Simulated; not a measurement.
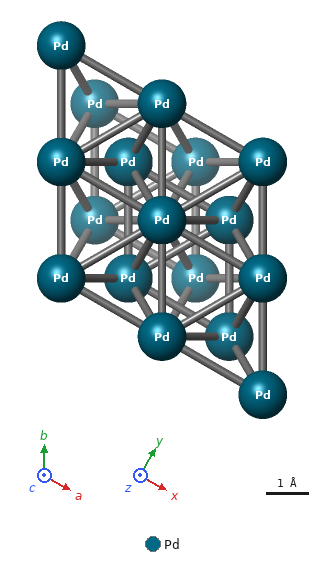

Energy scan for crystalline Pd (P6_3/mmc), in which the cell is strained equally along x and y, with the atoms kept at their fractional coordinates. x, y and z are the Cartesian axes of the input. The picture shows the reference cell. The picture is a ball-and-stick view of the cell of the calculation, repeated 2 × 2 × 1 with one cell outlined, seen along the c axis.

Computed with DFT PBE, scalar-relativistic, plane waves, PAW. Settings: plane-wave cutoff 420 eV; k-point mesh 18 × 18 × 6; occupations gaussian; smearing width 0.15 eV; no spin polarisation. Energies (free energies at the smearing named) are counted from the relaxed crystal.

Input
```yaml
crystal:
  lattice:
    - [2.7797116547, 0.0, 0.0]
    - [-1.3898558274, 2.4073009082, 0.0]
    - [0.0, 0.0, 9.178694769]
  atoms:
    - { symbol: Pd, position: [0.0, 0.0, 0.0] }
    - { symbol: Pd, position: [0.3333333333, 0.6666666667, 0.25] }
    - { symbol: Pd, position: [0.0, 0.0, 0.5] }
    - { symbol: Pd, position: [0.6666666667, 0.3333333333, 0.75] }
basis:
  ecutwfc: 420
kpoints:
  mp_grid: { grid: [18, 18, 6] }
hamiltonian:
  xc: pbe
scf:
  occupations: { method: gaussian, width: 0.15 }
output:
  forces: true
  stress: true
  eigenvalues: true
```

Launched with:
```bash
dft run input.yaml --threads 1 --pin off --max-ram 2560MiB --backend cpu --events-out ev --progress --plain --runs-dir out
```

Q: Predict the energy profile (the strain: −0.060, −0.030, 0.000, 0.015, 0.045, 0.060).

A:
| strain | ΔE (meV/atom) |
| --- | --- |
| −0.060 | 172.4 |
| −0.030 | 38.3 |
| 0.000 | 0.0 |
| 0.015 | 7.3 |
| 0.045 | 60.4 |
| 0.060 | 102.0 |

The lowest computed point lies at the strain 0.00 (0.0 meV/atom). The end points stand at 172.4 meV/atom (−0.06) and 102.0 meV/atom (0.06). The distortion keeps the space group P6_3/mmc. At the strain −0.06 the cell of the drawing goes a 2.780 → 2.613 Å, b 2.780 → 2.613 Å.

As a plot:

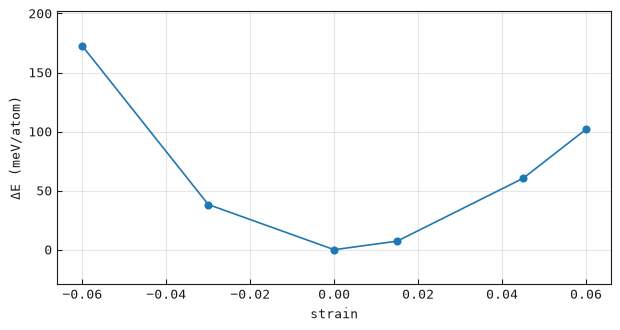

Timing: 6 of the runs behind this (PBE single point; inputs of 4 atoms) took 12 to 14 s of wall time each (median 14 s), on one thread of Arm Neoverse V2. The hosts were shared with other jobs. The program was a development build.
